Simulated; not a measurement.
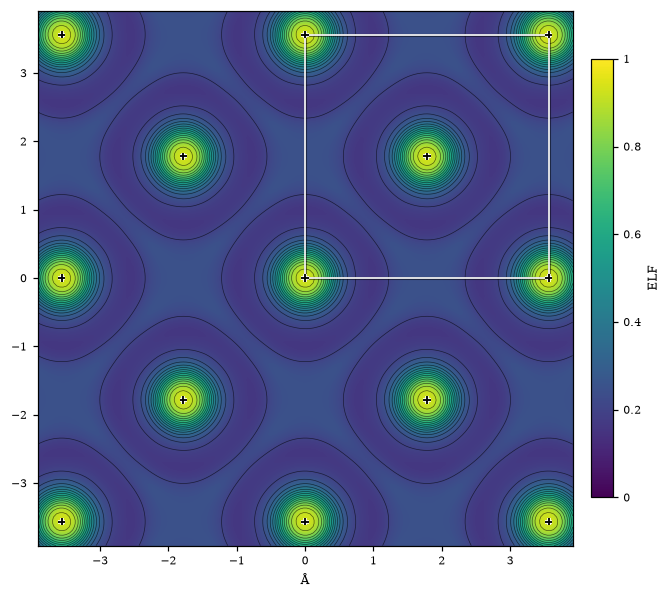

The ELF on a plane through atoms (crosses mark nuclei in the plane).

Theory: DFT PBE+D3(BJ), scalar-relativistic, plane waves, PAW.

Candidates:
A. Cu16O3 (slab), a = 5.04 Å, b = 5.04 Å, c = 25.06 Å, α = 90.00°, β = 90.00°, γ = 90.00°. Computed without spin polarisation.
B. Cu, a = 3.56 Å, b = 3.56 Å, c = 3.56 Å, α = 90.00°, β = 90.00°, γ = 90.00°. Space group Fm-3m; computed without spin polarisation.

Q: Which system is this?

A: Candidate B: Cu on the (010) plane of the conventional cell, which holds Cu. Cu–Cu (2.52 Å): the ELF is about 0.20 at the midpoint (no localised pair shows between them).

Time and hardware: of two timed runs behind this, the shorter took 3.8 s of wall time and the longer 4.6 min, on 8 threads of Intel Xeon 6975P-C (Granite Rapids) or Intel Xeon Platinum 8259CL (Skylake/Cascade Lake). Shared hosts; development build.
